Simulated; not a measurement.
**Geometry relaxation of PbS (part 2 of 2)**

PbS (4 atoms in the cell); DFT PBE+D3(BJ), scalar-relativistic, plane waves, PAW, no spin polarisation; cutoff 420 eV, 8×8×4 k-mesh, Gaussian smearing of 0.02 eV. The structure derives from an entry of the Crystallography Open Database.

Geometry of the input (Å; fractional positions):
```
2.9405  -2.9000  0.0000
2.9405  2.9000  0.0000
-1.0801  0.0000  11.7093
Pb 0.7756  0.7756  0.6364
Pb 0.2244  0.2244  0.3636
S  0.2684  0.2684  0.5986
S  0.7316  0.7316  0.4014
```

```
basis re-selected at this cell: Δ(F+E_penalty+E_count) = +1.226e-3 eV, ΔP = -0.007 GPa vs the last step (what re-selecting the basis moved, of the pressure what is left beyond the Pulay correction that the steps carried, after the strain that the cell walked since its last selection, with what the two solves' SCF thresholds leave and, on support functions, any second-order correction that the steps lacked; it is no measure of the basis error at this ecutwfc). The dense FFT grid was sized anew with the basis: this SCF ran on 30×30×40 points, the steps before it on 30×30×80, so part of this shift can come from that change (see relax.cell in the input reference). This SCF's stress stands 1.42e-2 GPa from its target on what of the cell is left free (relax.cell.stress_tol is 5.00e-2 GPa) and its largest allowed force component is 1.94e-3 eV/Å (relax.f_tol is 5.00e-3 eV/Å): within both
SCF converged after 6 iterations
Free energy (F): -25620.491704 eV
Harris-Foulkes:  -25620.491704 eV  (|F-HF|=3.64e-12)
Internal energy: -25620.491704 eV  (E = F + TS)
E sigma→0 (E₀):  -25620.491704 eV
Fermi energy:    8.600979 eV
--- Per-component energies (eV) ---
  E_band       = -111.520245
  E_kinetic    = 787.398288
  E_local      = -2446.402494  (includes V_loc(G=0)·N_el)
  E_nonlocal   = 757.048073
  E_hartree    = 951.090524
  E_xc         = -637.229333
  E_vxc        = -441.188945  (∫ρ·V_xc dr)
  E_paw        = -22006.659371  (= ΣΔE_a)
  E_vpaw       = -670.556306  (= ΣTr[D̂ρ^β])
  E_aug_tail   = 0.000104  (compensation charges beyond the density's cutoff)
  E_ewald      = -3024.351593
  E_disp       = -1.385902  (pairwise vdW)
  E_smearing   = -0.000000  (= −TS)
  E_closure    = 0.000000  (closes the sum)
  Σ components = -25620.491704   (vs F -25620.491704, Δ=0.00e0)
--- Forces (eV/Å), atoms counted from 1 ---
  atom   1  Pb    -0.00012023     0.00000000     0.00071906
  atom   2  Pb     0.00012023     0.00000000    -0.00071906
  atom   3  S     -0.00023541     0.00000000     0.00194002
  atom   4  S      0.00023541     0.00000000    -0.00194002
  max |Σ_I F_I| component: 2.71e-20 eV/Å
--- Stress (GPa, compression-positive) ---
       -0.000907       0.000000       0.000695
        0.000000       0.000038       0.000000
        0.000695       0.000000      -0.014157
  P = ⅓ Tr σ = -0.0050 GPa (-0.050 kbar)
--- Band table (eV; the first three rows and the last of 78) ---
  k-point 0: bands = ["-8.5501", "-8.4357", "-8.4131", "-8.4131", "-8.4107", "-8.3985", "-8.3941", "-8.3690", "-8.3532", "-8.3532", "-5.1616", "-3.5120", "1.2401", "2.3840", "3.2393", "4.9906", "4.9907", "6.2425", "6.2425", "6.2701", "12.2868", "13.5693", "13.6491", "13.6493"]
  k-point 1: bands = ["-8.5197", "-8.4320", "-8.4144", "-8.4110", "-8.4047", "-8.4047", "-8.3904", "-8.3726", "-8.3623", "-8.3623", "-4.9836", "-3.8323", "1.0305", "1.8865", "4.4460", "5.1604", "5.1605", "6.0464", "6.0464", "7.0440", "11.4364", "12.5053", "12.8299", "13.3154"]
  k-point 2: bands = ["-8.4567", "-8.4561", "-8.4232", "-8.4232", "-8.3840", "-8.3840", "-8.3839", "-8.3838", "-8.3816", "-8.3815", "-4.4807", "-4.4735", "1.2132", "1.2224", "5.5873", "5.5874", "5.5921", "5.5922", "6.6663", "6.6785", "10.8307", "10.8501", "13.1552", "13.1606"]
  k-point 77: bands = ["-8.5051", "-8.5051", "-8.3972", "-8.3972", "-8.3970", "-8.3970", "-8.3963", "-8.3963", "-8.3493", "-8.3493", "-3.4539", "-3.4539", "0.4959", "0.4959", "3.9921", "3.9921", "3.9977", "3.9977", "7.3755", "7.3755", "10.5906", "10.5906", "13.0828", "13.0829"]
--- Relaxed structure (25 steps of the walk, 23 accepted, 1 SCFs on fresh bases) ---
  F+E_penalty+E_count = -25620.49170419 eV   max|allowed force component| = 1.940e-3 eV/Å   (the final SCF, on the basis selected at the relaxed cell)
  cell:  # Å, volume = 104.5865 Å³
    - [2.9590534504270956, -2.9645926992959772, 0.18148033512970427]
    - [2.9590534504270956, 2.9645926992959772, 0.18148033512970427]
    - [-0.36419649911672247, 0.0, 5.9387847248055845]
  atoms:
    - { symbol: Pb, position: [0.7500168829186652, 0.7500168829186652, 0.7499299699512143] }
    - { symbol: Pb, position: [0.24998311708133478, 0.24998311708133478, 0.2500700300487858] }
    - { symbol: S, position: [0.25002746859963293, 0.25002746859963293, 0.7497205562758757] }
    - { symbol: S, position: [0.7499725314003669, 0.7499725314003669, 0.25027944372412414] }
```

### Trajectory as extended XYZ (Å, eV, eV/Å), 26 frames, from step=1 to step=26
```
4
Lattice="2.9405 -2.9000 0.0000 2.9405 2.9000 0.0000 -1.0800 0.0000 11.7093" Properties=species:S:1:pos:R:3:forces:R:3 step=1 energy=-25619.74435 pressure_GPa=-0.36
Pb    3.8740    0.0000    7.4516   -0.0013   0.0000  -0.4691
Pb    0.9270    0.0000    4.2577    0.0013   0.0000   0.4691
S     0.9319    0.0000    7.0092   -0.0038   0.0000  -0.1324
S     3.8690    0.0000    4.7001    0.0038   0.0000   0.1324
4
Lattice="2.9497 -2.9521 -0.0006 2.9497 2.9521 -0.0006 -1.0857 0.0000 11.6528" Properties=species:S:1:pos:R:3:forces:R:3 step=2 energy=-25619.80435 pressure_GPa=0.88
Pb    3.8821    0.0000    7.2213   -0.0018   0.0000   0.3407
Pb    0.9317    0.0000    4.4304    0.0018   0.0000  -0.3407
S     0.9304    0.0000    7.0670    0.0058   0.0000   0.2275
S     3.8834    0.0000    4.5847   -0.0058   0.0000  -0.2275
4
Lattice="2.9692 -2.9719 -0.0003 2.9692 2.9719 -0.0003 -1.0918 0.0000 11.6238" Properties=species:S:1:pos:R:3:forces:R:3 step=3 energy=-25619.82491 pressure_GPa=-0.01
Pb    3.9090    0.0000    7.2485   -0.0011   0.0000  -0.0032
Pb    0.9376    0.0000    4.3747    0.0011   0.0000   0.0032
S     0.9385    0.0000    7.0545    0.0014   0.0000   0.0288
S     3.9081    0.0000    4.5686   -0.0014   0.0000  -0.0288
4
Lattice="2.9721 -2.9731 -0.0003 2.9721 2.9731 -0.0003 -1.0927 0.0000 11.5915" Properties=species:S:1:pos:R:3:forces:R:3 step=4 energy=-25619.82563 pressure_GPa=-0.03
Pb    3.9128    0.0000    7.2245   -0.0010   0.0000   0.0032
Pb    0.9387    0.0000    4.3664    0.0010   0.0000  -0.0032
S     0.9398    0.0000    7.0485    0.0006   0.0000   0.0124
S     3.9118    0.0000    4.5424   -0.0006   0.0000  -0.0124
4
Lattice="2.9721 -2.9721 -0.0002 2.9721 2.9721 -0.0002 -1.0926 0.0000 11.3050" Properties=species:S:1:pos:R:3:forces:R:3 step=5 energy=-25619.82869 pressure_GPa=-0.02
Pb    3.9119    0.0000    7.0792    0.0000   0.0000   0.0040
Pb    0.9397    0.0000    4.2253    0.0000   0.0000  -0.0040
S     0.9399    0.0000    6.9091   -0.0001   0.0000   0.0037
S     3.9116    0.0000    4.3954    0.0001   0.0000  -0.0037
4
Lattice="2.9740 -2.9727 -0.0002 2.9740 2.9727 -0.0002 -1.0932 0.0000 11.2261" Properties=species:S:1:pos:R:3:forces:R:3 step=6 energy=-25619.82948 pressure_GPa=-0.04
Pb    3.9142    0.0000    7.0346    0.0003   0.0000   0.0075
Pb    0.9406    0.0000    4.1911   -0.0003   0.0000  -0.0075
S     0.9406    0.0000    6.8768   -0.0004   0.0000  -0.0088
S     3.9142    0.0000    4.3489    0.0004   0.0000   0.0088
4
Lattice="2.9800 -2.9742 0.0000 2.9800 2.9742 0.0000 -1.0944 0.0000 10.7296" Properties=species:S:1:pos:R:3:forces:R:3 step=7 energy=-25619.83399 pressure_GPa=-0.05
Pb    3.9217    0.0000    6.7668    0.0014   0.0000   0.0451
Pb    0.9440    0.0000    3.9629   -0.0014   0.0000  -0.0451
S     0.9434    0.0000    6.6504   -0.0018   0.0000  -0.0320
S     3.9223    0.0000    4.0793    0.0018   0.0000   0.0320
4
Lattice="2.9807 -2.9737 0.0004 2.9807 2.9737 0.0004 -1.0933 0.0000 10.1543" Properties=species:S:1:pos:R:3:forces:R:3 step=8 energy=-25619.84272 pressure_GPa=0.05
Pb    3.9224    0.0000    6.4696    0.0021   0.0000   0.1110
Pb    0.9457    0.0000    3.6855   -0.0021   0.0000  -0.1110
S     0.9443    0.0000    6.3634   -0.0026   0.0000   0.0057
S     3.9238    0.0000    3.7917    0.0026   0.0000  -0.0057
4
Lattice="2.9812 -2.9734 0.0008 2.9812 2.9734 0.0008 -1.0918 0.0000 9.5827" Properties=species:S:1:pos:R:3:forces:R:3 step=9 energy=-25619.85325 pressure_GPa=0.23
Pb    3.9232    0.0000    6.1731    0.0026   0.0000   0.2192
Pb    0.9473    0.0000    3.4111   -0.0026   0.0000  -0.2192
S     0.9454    0.0000    6.0711   -0.0035   0.0000   0.0862
S     3.9252    0.0000    3.5131    0.0035   0.0000  -0.0862
4
Lattice="2.9775 -2.9748 0.0015 2.9775 2.9748 0.0015 -1.0875 0.0000 9.0173" Properties=species:S:1:pos:R:3:forces:R:3 step=10 energy=-25619.87630 pressure_GPa=0.24
Pb    3.9197    0.0000    5.9042    0.0016   0.0000   0.2346
Pb    0.9477    0.0000    3.1162   -0.0016   0.0000  -0.2346
S     0.9452    0.0000    5.7679   -0.0031   0.0000   0.1421
S     3.9223    0.0000    3.2524    0.0031   0.0000  -0.1421
4
Lattice="2.9741 -2.9741 0.0025 2.9741 2.9741 0.0025 -1.0825 0.0000 8.4460" Properties=species:S:1:pos:R:3:forces:R:3 step=11 energy=-25619.89890 pressure_GPa=0.53
Pb    3.9170    0.0000    5.6175    0.0000   0.0000   0.3820
Pb    0.9487    0.0000    2.8334    0.0000   0.0000  -0.3820
S     0.9456    0.0000    5.4599   -0.0029   0.0000   0.2878
S     3.9200    0.0000    2.9911    0.0029   0.0000  -0.2878
4
Lattice="2.9707 -2.9755 0.0032 2.9707 2.9755 0.0032 -1.0784 0.0000 8.4492" Properties=species:S:1:pos:R:3:forces:R:3 step=12 energy=-25619.83022 pressure_GPa=-1.84 accepted=F
Pb    3.9142    0.0000    5.7614   -0.0042   0.0000  -0.5723
Pb    0.9487    0.0000    2.6941    0.0042   0.0000   0.5723
S     0.9444    0.0000    5.5396    0.0024   0.0000  -0.3919
S     3.9186    0.0000    2.9160   -0.0024   0.0000   0.3919
4
Lattice="2.9696 -2.9703 0.0038 2.9696 2.9703 0.0038 -1.0758 0.0000 8.2978" Properties=species:S:1:pos:R:3:forces:R:3 step=13 energy=-25619.93253 pressure_GPa=-0.32
Pb    3.9135    0.0000    5.5879   -0.0022   0.0000   0.0004
Pb    0.9498    0.0000    2.7173    0.0022   0.0000  -0.0004
S     0.9461    0.0000    5.4113   -0.0013   0.0000  -0.0130
S     3.9173    0.0000    2.8940    0.0013   0.0000   0.0130
4
Lattice="2.9684 -2.9691 0.0055 2.9684 2.9691 0.0055 -1.0686 0.0000 8.0087" Properties=species:S:1:pos:R:3:forces:R:3 step=14 energy=-25619.95893 pressure_GPa=-0.13
Pb    3.9149    0.0000    5.4402   -0.0043   0.0000   0.1024
Pb    0.9534    0.0000    2.5795    0.0043   0.0000  -0.1024
S     0.9486    0.0000    5.2543   -0.0014   0.0000   0.0767
S     3.9196    0.0000    2.7654    0.0014   0.0000  -0.0767
4
Lattice="2.9670 -2.9678 -0.0052 2.9670 2.9678 -0.0052 -1.1103 0.0000 7.8393" Properties=species:S:1:pos:R:3:forces:R:3 step=15 energy=-25619.97819 pressure_GPa=-0.22
Pb    3.9096    0.0000    5.3460   -0.0098   0.0000   0.0792
Pb    0.9141    0.0000    2.4830    0.0098   0.0000  -0.0792
S     0.9493    0.0000    5.1626   -0.0414   0.0000   0.0646
S     3.8744    0.0000    2.6665    0.0414   0.0000  -0.0646
4
Lattice="2.9628 -2.9668 -0.0011 2.9628 2.9668 -0.0011 -1.0927 0.0000 7.2528" Properties=species:S:1:pos:R:3:forces:R:3 step=16 energy=-25620.05843 pressure_GPa=0.02
Pb    3.9101    0.0000    5.0569   -0.0172   0.0000   0.2420
Pb    0.9229    0.0000    2.1937    0.0172   0.0000  -0.2420
S     0.9540    0.0000    4.8467   -0.0375   0.0000   0.2248
S     3.8789    0.0000    2.4039    0.0375   0.0000  -0.2248
4
Lattice="2.9586 -2.9633 0.0014 2.9586 2.9633 0.0014 -1.0810 0.0000 6.6799" Properties=species:S:1:pos:R:3:forces:R:3 step=17 energy=-25620.13868 pressure_GPa=0.95
Pb    3.9059    0.0000    4.7524   -0.0305   0.0000   0.6077
Pb    0.9302    0.0000    1.9304    0.0305   0.0000  -0.6077
S     0.9526    0.0000    4.5331   -0.0171   0.0000   0.5525
S     3.8835    0.0000    2.1497    0.0171   0.0000  -0.5525
4
Lattice="2.9531 -2.9563 0.0069 2.9531 2.9563 0.0069 -1.0572 0.0000 6.2717" Properties=species:S:1:pos:R:3:forces:R:3 step=18 energy=-25620.26568 pressure_GPa=0.85
Pb    3.9030    0.0000    4.5747   -0.0736   0.0000   0.4415
Pb    0.9462    0.0000    1.7108    0.0736   0.0000  -0.4415
S     0.9544    0.0000    4.3452    0.0231   0.0000   0.4622
S     3.8947    0.0000    1.9403   -0.0231   0.0000  -0.4622
4
Lattice="2.9491 -2.9486 0.0327 2.9491 2.9486 0.0327 -0.9531 0.0000 5.9027" Properties=species:S:1:pos:R:3:forces:R:3 step=19 energy=-25620.34504 pressure_GPa=1.67
Pb    3.9284    0.0000    4.4351   -0.1213   0.0000   0.2720
Pb    1.0167    0.0000    1.5330    0.1213   0.0000  -0.2720
S     1.0070    0.0000    4.2048    0.0489   0.0000   0.3908
S     3.9380    0.0000    1.7632   -0.0489   0.0000  -0.3908
4
Lattice="2.9483 -2.9448 0.0919 2.9483 2.9448 0.0919 -0.7170 0.0000 5.8902" Properties=species:S:1:pos:R:3:forces:R:3 step=20 energy=-25620.42513 pressure_GPa=1.29
Pb    3.9779    0.0000    4.5339   -0.0509   0.0000   0.0973
Pb    1.2017    0.0000    1.5401    0.0509   0.0000  -0.0973
S     1.0864    0.0000    4.3164    0.0142   0.0000   0.1921
S     4.0932    0.0000    1.7575   -0.0142   0.0000  -0.1921
4
Lattice="2.9568 -2.9571 0.1761 2.9568 2.9571 0.1761 -0.3847 0.0000 5.9763" Properties=species:S:1:pos:R:3:forces:R:3 step=21 energy=-25620.47800 pressure_GPa=0.12
Pb    4.1166    0.0000    4.7139    0.0764   0.0000   0.0702
Pb    1.4124    0.0000    1.6147   -0.0764   0.0000  -0.0702
S     1.2472    0.0000    4.5066   -0.0844   0.0000   0.0761
S     4.2817    0.0000    1.8220    0.0844   0.0000  -0.0761
4
Lattice="2.9772 -2.9795 0.2167 2.9772 2.9795 0.2167 -0.2308 0.0000 5.8487" Properties=species:S:1:pos:R:3:forces:R:3 step=22 energy=-25620.46669 pressure_GPa=0.33 accepted=F
Pb    4.2575    0.0000    4.6852    0.0254   0.0000   0.0598
Pb    1.4661    0.0000    1.5968   -0.0254   0.0000  -0.0598
S     1.2833    0.0000    4.5103    0.0122   0.0000  -0.0419
S     4.4403    0.0000    1.7717   -0.0122   0.0000   0.0419
4
Lattice="2.9608 -2.9654 0.1787 2.9608 2.9654 0.1787 -0.3759 0.0000 5.9450" Properties=species:S:1:pos:R:3:forces:R:3 step=23 energy=-25620.49181 pressure_GPa=-0.09
Pb    4.1568    0.0000    4.7181    0.0091   0.0000   0.0167
Pb    1.3888    0.0000    1.5842   -0.0091   0.0000  -0.0167
S     1.2135    0.0000    4.5254   -0.0153   0.0000   0.0260
S     4.3321    0.0000    1.7770    0.0153   0.0000  -0.0260
4
Lattice="2.9575 -2.9631 0.1818 2.9575 2.9631 0.1818 -0.3624 0.0000 5.9353" Properties=species:S:1:pos:R:3:forces:R:3 step=24 energy=-25620.49284 pressure_GPa=0.10
Pb    4.1643    0.0000    4.7223    0.0008   0.0000   0.0039
Pb    1.3884    0.0000    1.5767   -0.0008   0.0000  -0.0039
S     1.2086    0.0000    4.5361   -0.0018   0.0000   0.0074
S     4.3441    0.0000    1.7628    0.0018   0.0000  -0.0074
4
Lattice="2.9591 -2.9646 0.1815 2.9591 2.9646 0.1815 -0.3642 0.0000 5.9388" Properties=species:S:1:pos:R:3:forces:R:3 step=25 energy=-25620.49293 pressure_GPa=0.00
Pb    4.1656    0.0000    4.7259   -0.0001   0.0000   0.0007
Pb    1.3884    0.0000    1.5758    0.0001   0.0000  -0.0007
S     1.2066    0.0000    4.5432   -0.0002   0.0000   0.0019
S     4.3473    0.0000    1.7586    0.0002   0.0000  -0.0019
4
Lattice="2.9591 -2.9646 0.1815 2.9591 2.9646 0.1815 -0.3642 0.0000 5.9388" Properties=species:S:1:pos:R:3:forces:R:3 step=26 energy=-25620.49170 pressure_GPa=-0.01
Pb    4.1656    0.0000    4.7259   -0.0001   0.0000   0.0007
Pb    1.3884    0.0000    1.5758    0.0001   0.0000  -0.0007
S     1.2066    0.0000    4.5432   -0.0002   0.0000   0.0019
S     4.3473    0.0000    1.7586    0.0002   0.0000  -0.0019
```

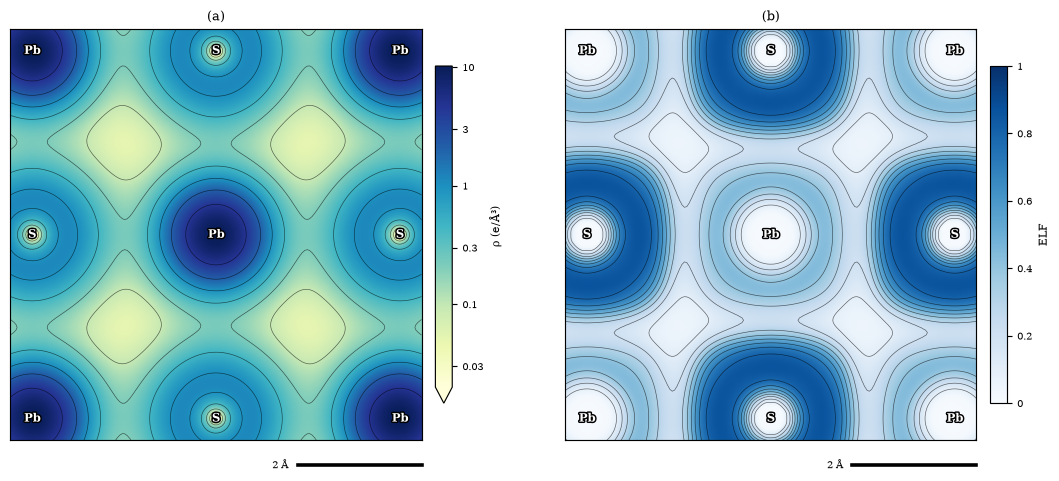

*(a) valence electron density; (b) ELF on the (001) plane of the conventional cell.*

The plane passes through Pb and S nuclei. Pb–S (2.96 Å): ρ is about 0.22 e/Å³ halfway; the ELF peaks at about 0.85 in the valence shell of S, 0.8 Å from its nucleus, and drops to about 0.20 between the two atoms. Away from the nuclei the density in this plane falls to 0.05 e/Å³ at its lowest. The plotted fields are those of the smooth pseudo-waves, so they aren't physical inside the PAW spheres.

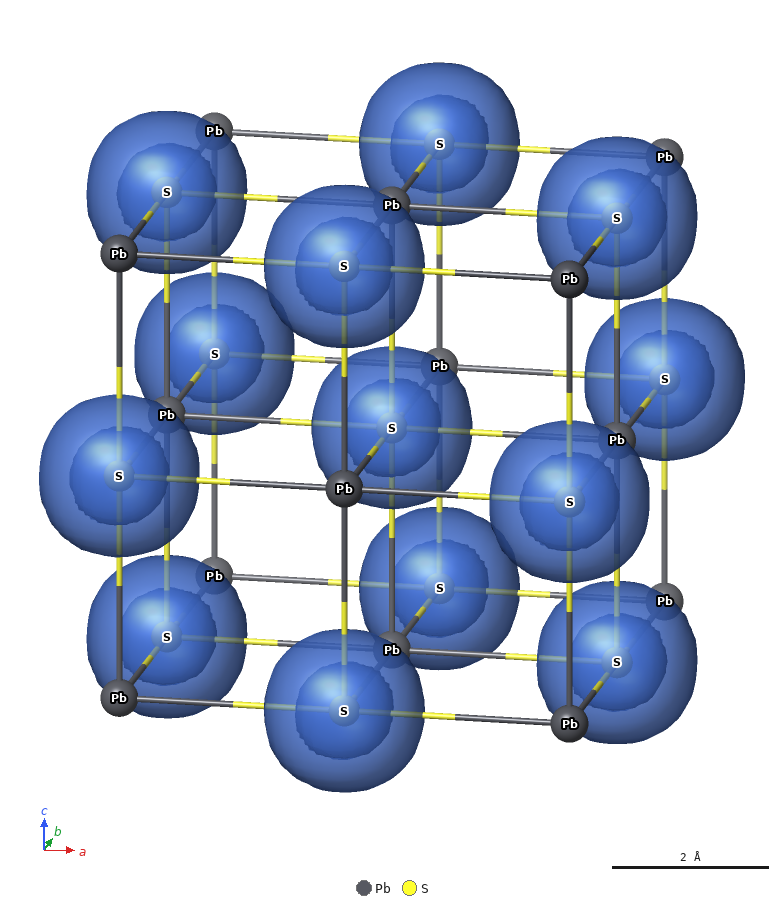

*Isosurface of the ELF at 0.8 (blue), seen slightly off an axis. Core shells and regions of very low density are left out. Sticks mark near contacts. The outline is the cell set on symmetry axes.*

Values along some short contacts: Pb–S (2.96 Å): the ELF peaks at about 0.85 in the valence shell of S, 0.8 Å from its nucleus, and drops to about 0.20 between the two atoms.

### Summary

- outcome: converged
- space group (tolerance 0.01 Å): C2/m (12) → I4/mmm (139)
- electrons treated: 40
- free energy: −25620.4917 eV
- Fermi energy: 8.601 eV
- gap on the k-point mesh: 0.36 eV
- pressure: −0.01 GPa
- final volume: 104.59 Å³
- largest force (length of the vector) at the end: 0.002 eV/Å
- final cell: a = 4.193 Å, b = 4.193 Å, c = 5.950 Å, α = 90.00°, β = 90.00°, γ = 90.00°
- wall time: 5 min (CPU time 9.7 min)
- peak memory: 0.77 GiB

### Notes

Spin–orbit coupling is left out, which matters for Pb.

Hardware used: 2 threads of AMD EPYC 7R43 (Zen 3). The host was shared, and the program was a development build.
